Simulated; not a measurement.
**Single-point calculation of BN**

The run: single-point calculation of BN (P1, 8 atoms in the cell). Method and program: DFT, PBE, dispersion d3bj, plane waves, PAW, no spin polarisation.

The structure derives from a Materials Project entry. Some settings of this run were made unusual or wrong on purpose. Figures and captions count atoms from 1; the log counts them from 0 in places.

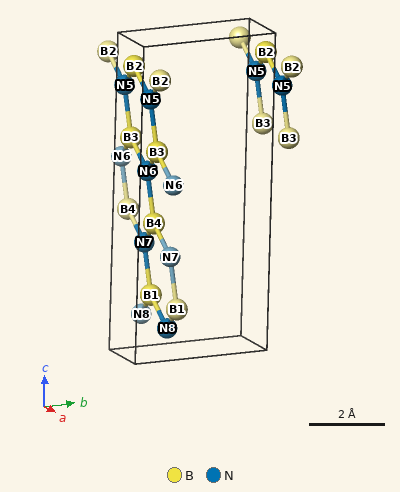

The structure (ball-and-stick view of the cell of the calculation, set on other vectors, seen slightly off an axis; neighbours outside the cell are drawn fainter; atoms are numbered from 1 in the order of the input).

Input file
```yaml
crystal:
  lattice:
    - [1.2538424667, -3.3394821656, 0.0]
    - [2.5076849335, 0.0, 0.0]
    - [0.8358949778, -1.1131607219, 8.6753276438]
  atoms:
    - { symbol: B, position: [-0.277784479, -0.1388922395, 0.8333534369] }
    - { symbol: B, position: [-0.027784479, 0.4861077605, 0.0833534369] }
    - { symbol: B, position: [-0.1111178123, -0.0555589061, 0.3333534369] }
    - { symbol: B, position: [-0.1944511456, 0.4027744272, 0.5833534369] }
    - { symbol: "N", position: [-0.055532186, -0.027766093, 0.1665965581] }
    - { symbol: "N", position: [-0.1388655194, 0.4305672403, 0.4165965581] }
    - { symbol: "N", position: [-0.2221988527, -0.1110994263, 0.6665965581] }
    - { symbol: "N", position: [-0.305532186, 0.347233907, 0.9165965581] }
basis:
  ecutwfc: 420
kpoints:
  mp_grid: { grid: [7, 9, 3] }
hamiltonian:
  xc: pbe
  dispersion: d3bj
scf:
  occupations: { method: gaussian, width: 0.05 }
  convergence: { dr2_threshold: 1.0e-20 }
  max_iter: 50
output:
  forces: true
  eigenvalues: true
  stress: true
```

Run on 2 threads of Intel Xeon (Granite Rapids), 64 GiB of memory available, shared host.

Launch command:
```bash
dft run input.yaml --threads 2 --pin off --max-ram 5120MiB --backend cpu --events-out ev --progress --plain --runs-dir out
```

What the program printed
```
Engine: dft, x86_64-unknown-linux-gnu
Pseudopotentials: kind: paw
Pseudopotential: B, paw, valence charge 3, recommended cutoff 420 eV (normal), B.paw
Pseudopotential: N, paw, valence charge 5, recommended cutoff 420 eV (normal), N.paw
Functional definition: PBE
  parameter kappa = 0.804
  parameter beta = 0.06672455060314922
  exchange = pbe_x(kappa = kappa, mu = beta*pi^2/3)
  correlation = pbe_c(beta = beta)
Crystal: 8 atoms, lattice volume = 72.650 Å³
Basis set: ecut = 420 eV, 1399 PW (Γ), exchange–correlation on 48×36×120 points (8 copies of the dense FFT grid, shifted against one another)
Bands: 24, of which v1, the nominal top of the filled ones, is band 16 counted from 1 (15 counted from 0)
Symmetry: 1 space group operations
Space group: P1 (ITA 1), of the structure as read, at distance tolerance 4.2e-5 Å
k-points: 95 of 189 (time reversal used)
Non-local potential: B, projectors of the file, l = 0: 2, l = 1: 2, l = 2: 1
Non-local potential: N, projectors of the file, l = 0: 2, l = 1: 2, l = 2: 1
PAW form: soft (Blöchl's): semilocal exchange-correlation on the pseudo side does not see the compensation charge
PAW one-centre angular grid: B, 110 points (default); XC on 64 Gauss nodes
PAW one-centre angular grid: N, 110 points (default); XC on 64 Gauss nodes
Initial density: superposition of atomic densities (neutral atoms: chi_scale 0, normalization atom), corrected by the library's trained network
Initial wavefunctions: pseudopotential atomic-orbital guess
Functional: x = pbe(κ = 0.804, μ = 0.2195149727645171), c = pbe(β = 0.06672455060314922)
SCF iter   1: F=—  HF=-2167.409924 eV  |F-HF|=—  |Δ(HF+E_count)|=         —  Δρ=4.15e-3  dr2=1.03e-2  ethr=1.77e-3  ⟨swp⟩=6.5  Hψ=11823  notcnv=0  defer=60
preconditioner: auto → none  [insulator: Δε(μ)=2.350 eV  Ē_g=14.773 eV  σ=0.050 eV  W_gap=1.00  n_scr=14 (ndim 8)  ℏωp=24.6 eV  f_vac=0.003  D(μ)=0.00/eV (n_scr^D=0)  ε∞_Penn≈3.8]
SCF iter   2: F=—  HF=-2167.411506 eV  |F-HF|=—  |Δ(HF+E_count)|=   1.58e-3  Δρ=1.92e-3  dr2=1.24e-3  ethr=3.22e-5  ⟨swp⟩=2.3  Hψ=4280  notcnv=0  defer=176
SCF iter   3: F=—  HF=-2167.412619 eV  |F-HF|=—  |Δ(HF+E_count)|=   1.11e-3  Δρ=3.83e-4  dr2=4.92e-5  ethr=3.88e-6  ⟨swp⟩=2.6  Hψ=3564  notcnv=0  defer=82
automatic band count: iteration 3 solves 23 bands in place of 24: the levels show a gap, and the empty bands left out lie too high to hold charge; the band table lists the bands solved (type scf.n_extra_bands for more)
SCF iter   4: F=—  HF=-2167.412704 eV  |F-HF|=—  |Δ(HF+E_count)|=   8.42e-5  Δρ=7.70e-5  dr2=2.29e-6  ethr=1.54e-7  ⟨swp⟩=2.0  Hψ=3158  notcnv=0  defer=82
SCF iter   5: F=—  HF=-2167.412708 eV  |F-HF|=—  |Δ(HF+E_count)|=   4.13e-6  Δρ=1.47e-5  dr2=1.13e-7  ethr=7.16e-9  ⟨swp⟩=2.0  Hψ=3400  notcnv=0  defer=82
SCF iter   6: F=—  HF=-2167.412708 eV  |F-HF|=—  |Δ(HF+E_count)|=   1.02e-7  Δρ=2.62e-6  dr2=3.65e-9  ethr=3.53e-10  ⟨swp⟩=2.1  Hψ=3353  notcnv=0  defer=82
SCF iter   7: F=—  HF=-2167.412708 eV  |F-HF|=—  |Δ(HF+E_count)|=   2.75e-9  Δρ=6.72e-7  dr2=2.53e-10  ethr=1.14e-11  ⟨swp⟩=2.0  Hψ=3286  notcnv=0  defer=82
SCF iter   8: F=—  HF=-2167.412708 eV  |F-HF|=—  |Δ(HF+E_count)|=  8.91e-11  Δρ=1.14e-7  dr2=5.64e-12  ethr=7.90e-13 (applied; sched 1.00e-12)  ⟨swp⟩=2.1  Hψ=3313  notcnv=0  defer=90
SCF iter   9: F=—  HF=-2167.412708 eV  |F-HF|=—  |Δ(HF+E_count)|=  3.18e-12  Δρ=2.26e-8  dr2=5.09e-13  ethr=1.76e-14 (applied; sched 1.00e-12)  ⟨swp⟩=2.0  Hψ=3265  notcnv=0  defer=180
SCF iter  10: F=—  HF=-2167.412708 eV  |F-HF|=—  |Δ(HF+E_count)|=    0.00e0  Δρ=6.54e-9  dr2=3.36e-14  ethr=1.59e-15 (applied; sched 1.00e-12)  ⟨swp⟩=2.0  Hψ=3171  notcnv=0  defer=180
SCF iter  11: F=—  HF=-2167.412708 eV  |F-HF|=—  |Δ(HF+E_count)|=    0.00e0  Δρ=1.55e-9  dr2=1.16e-15  ethr=1.05e-16 (applied; sched 1.00e-12)  ⟨swp⟩=2.0  Hψ=3224  notcnv=0  defer=180
SCF iter  12: F=—  HF=-2167.412708 eV  |F-HF|=—  |Δ(HF+E_count)|=    0.00e0  Δρ=4.15e-10  dr2=1.01e-16  ethr=3.62e-18 (applied; sched 1.00e-12)  ⟨swp⟩=2.3  Hψ=3430  notcnv=0  defer=180
SCF iter  13: F=—  HF=-2167.412708 eV  |F-HF|=—  |Δ(HF+E_count)|=    0.00e0  Δρ=7.72e-11  dr2=4.44e-18  ethr=9.19e-19 (applied; sched 1.00e-12)  ⟨swp⟩=2.6  Hψ=3249  notcnv=0  defer=180
SCF iter  14: F=—  HF=-2167.412708 eV  |F-HF|=—  |Δ(HF+E_count)|=    0.00e0  Δρ=2.35e-11  dr2=2.63e-19  ethr=9.19e-19 (applied; sched 1.00e-12)  ⟨swp⟩=1.0  Hψ=2005  notcnv=0  defer=180
SCF iter  15: F=—  HF=-2167.412708 eV  |F-HF|=—  |Δ(HF+E_count)|=    0.00e0  Δρ=8.28e-12  dr2=3.40e-20  ethr=9.19e-19 (applied; sched 1.00e-12)  ⟨swp⟩=1.0  Hψ=2005  notcnv=0  defer=180
SCF iter  16: F=-2167.412708 eV  HF=-2167.412708 eV  |F-HF|=0.00e0  |Δ(HF+E_count)|=    0.00e0  Δρ=3.83e-12  dr2=7.79e-21  ethr=1.00e-12  ⟨swp⟩=6.3  Hψ=4510  notcnv=0
SCF 1 converged in 16 iterations: F = -2167.412708 eV  dr2 = 7.79e-21
  greatest PAW one-centre occupation: 0.799 electrons in one spin orbital (limit 2), on the N atom at site 4 (counted from 0), in its partial waves of l = 0
```

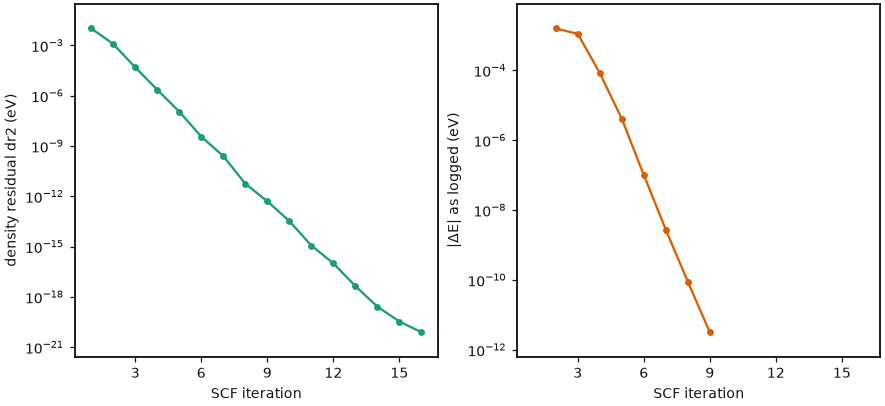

Convergence of the self-consistent field: density residual dr2 and size of the energy change against the SCF iteration. The residual falls at every step.

```
SCF converged after 16 iterations
Free energy (F): -2167.412708 eV
Harris-Foulkes:  -2167.412708 eV  (|F-HF|=0.00e0)
Internal energy: -2167.412708 eV  (E = F + TS)
E sigma→0 (E₀):  -2167.412708 eV
Fermi energy:    6.270773 eV
--- Per-component energies (eV) ---
  E_band       = -69.342804
  E_kinetic    = 725.094858
  E_local      = -1323.813940  (includes V_loc(G=0)·N_el)
  E_nonlocal   = 230.883635
  E_hartree    = 421.626303
  E_xc         = -366.372620
  E_vxc        = -454.436851  (∫ρ·V_xc dr)
  E_paw        = -826.291792  (= ΣΔE_a)
  E_vpaw       = -90.323509  (= ΣTr[D̂ρ^β])
  E_aug_tail   = 0.000396  (compensation charges beyond the density's cutoff)
  E_ewald      = -1027.399077
  E_disp       = -1.140470  (pairwise vdW)
  E_smearing   = -0.000000  (= −TS)
  E_closure    = 0.000000  (closes the sum)
  Σ components = -2167.412708   (vs F -2167.412708, Δ=0.00e0)
--- Forces (eV/Å), atoms counted from 1 ---
  atom   1  B     -0.39974348    -0.15967228     0.28939212
  atom   2  B     -2.09069589     1.87682568    -0.14230528
  atom   3  B     -0.16674257    -0.37990269     0.62033230
  atom   4  B     -0.02770935     0.06624189     0.42787686
  atom   5  N     -0.25303731    -1.00723344    -0.74132329
  atom   6  N      0.00185344     0.08130595    -0.50499217
  atom   7  N      0.21383170     0.14623567    -0.67629046
  atom   8  N      2.72224347    -0.62380075     0.72730990
  max |Σ_I F_I| component: 3.74e-8 eV/Å
--- Stress (GPa, compression-positive) ---
       -6.411213       8.339885      -9.912068
        8.339897      -6.081041      -1.164410
       -9.912079      -1.164410       0.852458
  P = ⅓ Tr σ = -3.8799 GPa (-38.799 kbar)
--- Band table (eV; the first three rows and the last of 95) ---
  k-point 0: bands = ["-13.0840", "-12.0150", "-11.3550", "-9.4882", "-4.0707", "-0.8109", "0.3986", "0.6210", "0.8397", "1.3927", "1.5390", "2.4038", "2.9932", "3.2824", "3.8937", "4.6570", "8.4647", "10.5366", "11.7300", "12.1111", "12.6339", "13.5320", "14.6717"]
  k-point 1: bands = ["-13.0290", "-12.2707", "-10.9733", "-9.7333", "-3.6252", "-1.8191", "0.5717", "0.6546", "1.4468", "1.5531", "1.6770", "2.2961", "2.6550", "3.3474", "4.0391", "4.3544", "8.6139", "10.4824", "11.2891", "12.0069", "13.2420", "13.8577", "14.4910"]
  k-point 2: bands = ["-12.8988", "-11.8479", "-11.1806", "-9.3594", "-3.9164", "-0.8853", "-0.0603", "0.1863", "0.8833", "1.0979", "1.6079", "1.7396", "2.5541", "3.1180", "3.9750", "4.6245", "8.5831", "10.9339", "11.6495", "12.1334", "12.5532", "14.0215", "14.9012"]
  k-point 94: bands = ["-12.5829", "-11.7808", "-10.6728", "-9.3561", "-3.4622", "-1.7114", "-1.0571", "-0.1477", "-0.0042", "0.4599", "0.9320", "1.5755", "1.8971", "2.5165", "2.7290", "4.8222", "8.6671", "10.3826", "12.5443", "13.6880", "14.6067", "15.4407", "16.0857"]
```

Outcome

```tsv
quantity	value
outcome	converged
space group (tolerance 0.01 Å)	P1 (1)
electrons treated	32
free energy	−2167.4127 eV
Fermi energy	6.271 eV
gap on the k-point mesh	2.33 eV
pressure	−3.88 GPa
largest force (length of the vector)	2.886 eV/Å
wall time	4.9 s (CPU time 9.6 s)
peak memory	0.42 GiB
```

The input was spoiled on purpose: an extremely tight threshold (`scf.convergence.dr2_threshold`). The threshold was met all the same, at the cost of more iterations.
